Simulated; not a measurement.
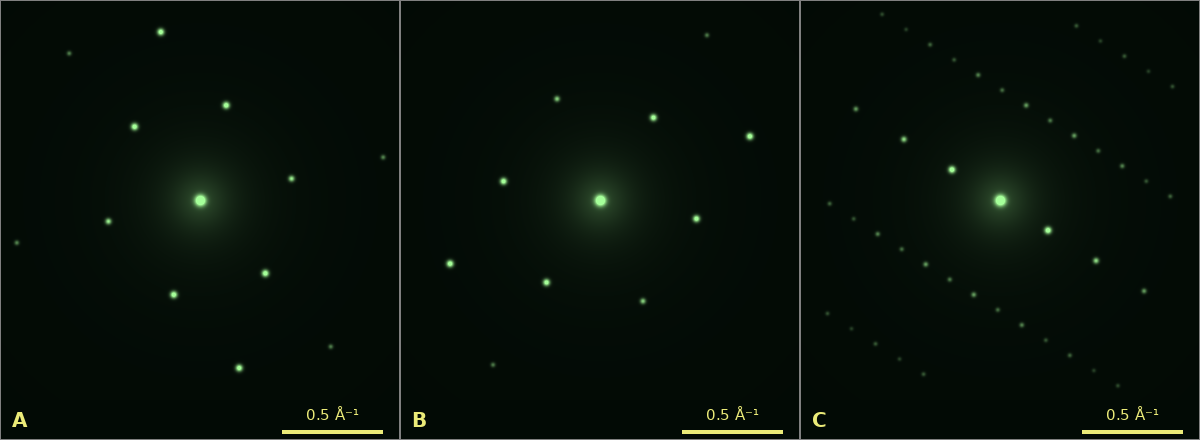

The patterns are kinematic simulations for 200 kV electrons (no multiple scattering; isotropic B = 0.5 Å²).

All three come from C, space group P6_3/mmc (No. 194), a = 2.456 Å, c = 7.040 Å (hexagonal axes). Structure: the geometry relaxed with the program, DFT r2SCAN, scalar-relativistic, plane waves, PAW.

Question: Assign the zone axes [100], [101], [211] to A, B and C.

Answer: A is [101]: centred rectangular net of 0 1 0 at d = 2.13 Å and 1 0 -1 at d = 2.04 Å, at 61.4°. B is [211]: centred rectangular net of 0 1 -1 at d = 2.04 Å and -1 1 1 at d = 2.04 Å, at 68.0°. C is [100]: rectangular net of 0 0 1 (itself extinct) at d = 7.04 Å and 0 1 0 at d = 2.13 Å, at 90.0°.

The r2SCAN cell relaxation behind this (4 atoms in its input) took 32 s (wall time) on one thread (processor not recorded). The program was a development build.
